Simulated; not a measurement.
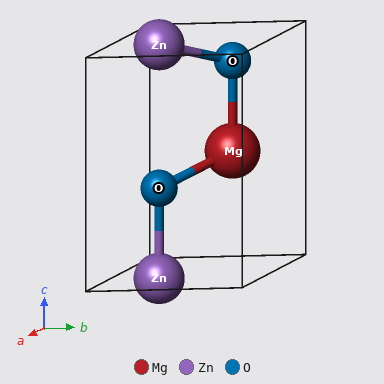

Crystal structure, ball-and-stick style, seen slightly off an axis. The edges of the conventional unit cell are marked.

Q: What is the formula unit?

A: MgZnO2. The cell holds 1 Mg, 1 Zn, 2 O, counting shared atoms by their share.

Q: What lattice type does the structure have?

A: Primitive hexagonal lattice; the crystal system is trigonal.

Q: What kind of network do the bonds form?

A: The bonds build a three-dimensional framework.

The structure comes from a structure listed in the Materials Project. The cell was then strained or its atoms displaced on purpose. The program was used for an electronic-structure calculation on it.

The PBEsol single point behind this (4 atoms in its input) needed 6.3 s of wall time on one thread (processor not recorded). The program was a development build.
